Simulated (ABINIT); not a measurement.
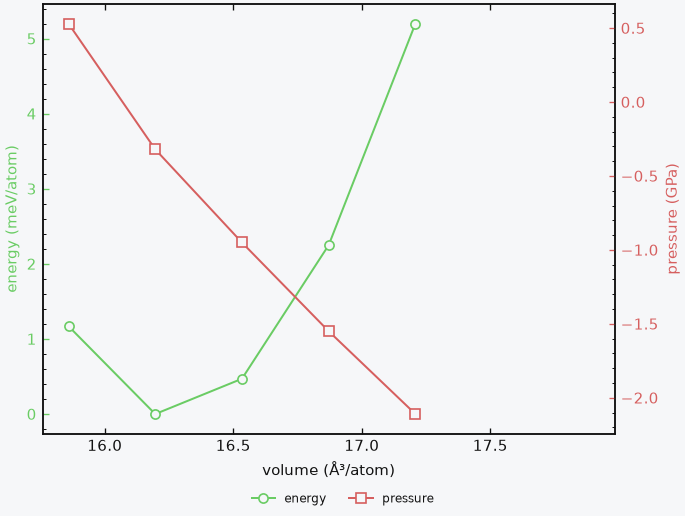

The picture above shows the energy and pressure against volume for LiCl, space group Fm-3m (No. 225).

Starting cell:
```
CELL_PARAMETERS angstrom
0.00000 2.56477 2.56477
2.56477 0.00000 2.56477
2.56477 2.56477 0.00000
ATOMIC_POSITIONS crystal
Cl 0.50000 0.50000 0.50000
Li 0.00000 0.00000 0.00000
```

How it was computed, with ABINIT 10.8.3: plane-wave DFT, no spin polarisation; energies at scaled volumes of the given cell, shape and fractions fixed, counted from the fit's minimum, third-order Birch-Murnaghan fit. Level: PBEsol.

- k mesh: 9×9×9
- occupations: Fermi–Dirac
- smearing width: 0.05 eV
- potentials: JTH PAW PBE v2.0
- wave cutoff: 544.2 eV
- program settings: ecut fine grid 1088.46 eV

The points at volume 17.55 Å³/atom and 17.88 Å³/atom are left out of the plot. What values does the calculation give there?

```json
{"volume (Å³/atom)": "17.55", "energy (meV/atom)": "9.38", "pressure (GPa)": "-2.59"}
{"volume (Å³/atom)": "17.88", "energy (meV/atom)": "14.46", "pressure (GPa)": "-3.00"}
```

Note: pressures at fixed basis lie under the slope of the energies.

The PBEsol equation of state behind this (2 atoms in its input) took 60 s of wall time on one thread of Arm Neoverse V2. The command was `abinit run.abi > log 2>&1`. The host was shared, so the time is rough.
